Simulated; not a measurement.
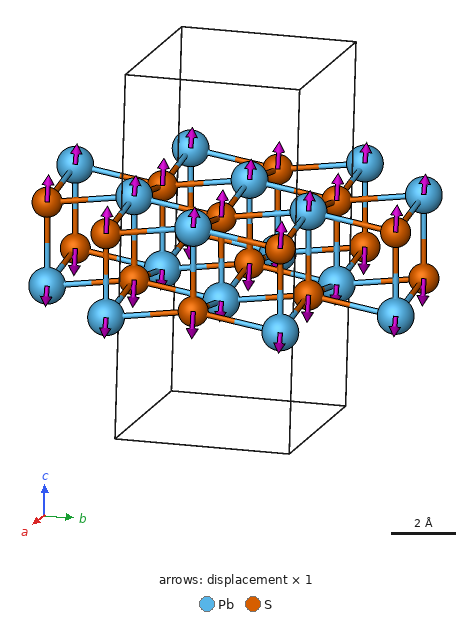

This is a relaxation of a crystal of PbS (set up in C2/m). The starting structure is drawn; purple arrows show the displacements (the part carried along by the change of the cell is left out), at their true length.

A ball-and-stick model of the conventional cell (2 times the calculation's cell), seen slightly off an axis. Lengths and directions refer to the drawn axes.

Theory: DFT PBE+D3(BJ), scalar-relativistic, plane waves, PAW.

The input:
```yaml
crystal:
  lattice:
    - [2.9405, -2.9, 0.0]
    - [2.9405, 2.9, 0.0]
    - [-1.08005, 0.0, 11.70929]
  atoms:
    - { symbol: Pb, position: [0.7756, 0.7756, 0.63638] }
    - { symbol: Pb, position: [0.2244, 0.2244, 0.36362] }
    - { symbol: S, position: [0.2684, 0.2684, 0.5986] }
    - { symbol: S, position: [0.7316, 0.7316, 0.4014] }
basis:
  ecutwfc: 420
kpoints:
  mp_grid: { grid: [8, 8, 4] }
hamiltonian:
  xc: pbe
  dispersion: d3bj
scf:
  occupations: { method: gaussian, width: 0.02 }
output:
  forces: true
  stress: true
  eigenvalues: true
  write_density: true
  write_potential: true
  elf: true
  volumetric_format: npy
relax:
  adjacent_minimum: "off"
  f_tol: 0.005
  max_steps: 80
  cell: { stress_tol: 0.05 }
```

Launched with:
```bash
dft run input.yaml --threads 1 --pin off --max-ram 2560MiB --backend cpu --events-out ev --progress --plain --runs-dir out
```

What did the optimiser do to the structure, and how much energy did it gain?

Answer. The energy falls by 187 meV per atom in 22 accepted moves (25 points after the start). The largest force component goes from 0.47 to 0.0019 eV/Å. Pressure: −0.36 GPa at the start and −0.01 GPa at the end. The line search rejected the trial steps at points 11, 21 of the run, counted from 0. At 1 point the geometry stayed and the basis and grid were re-selected for the new cell (energy shift of 0.3 meV per atom at most each time). The largest moves relative to the cell, 0.91 Å, are those of S3 and S4. S4 goes roughly along −c. By element the largest moves are S 0.91 Å, Pb 0.69 Å. The volume changes by −47.6 %, with a 5.881 → 5.929 Å (+0.8 %), b 5.800 → 5.929 Å (+2.2 %), c 11.759 → 5.950 Å (−49.4 %), β 95.3° → 90.0°. Near-neighbour distances that change, for instance: Pb1–S4 9.023 → 2.977 Å, Pb1–S4 (another image) 2.751 → 2.973 Å, Pb1–S3 2.934 → 2.965 Å, Pb1–S3 (another image) 2.975 → 2.965 Å. New near contacts form: Pb1–S4 (9.02 → 2.98 Å), Pb2–S3 (9.02 → 2.98 Å). Among the angles between lasting bonds that change: Pb2–S4–Pb2 162.7° → 180.0°, S4–Pb2–S4 162.9° → 180.0°, Pb1–S4–Pb2 98.7° → 90.0°. The space group (tolerance 0.01 Å) goes from C2/m (No. 12) to I4/mmm (No. 139).

Run time: a run of the PBE+D3(BJ) cell relaxation behind this (4 atoms in its input) needed 14 min on one thread of Arm Neoverse V1. The host was shared with other jobs. The program was a development build.
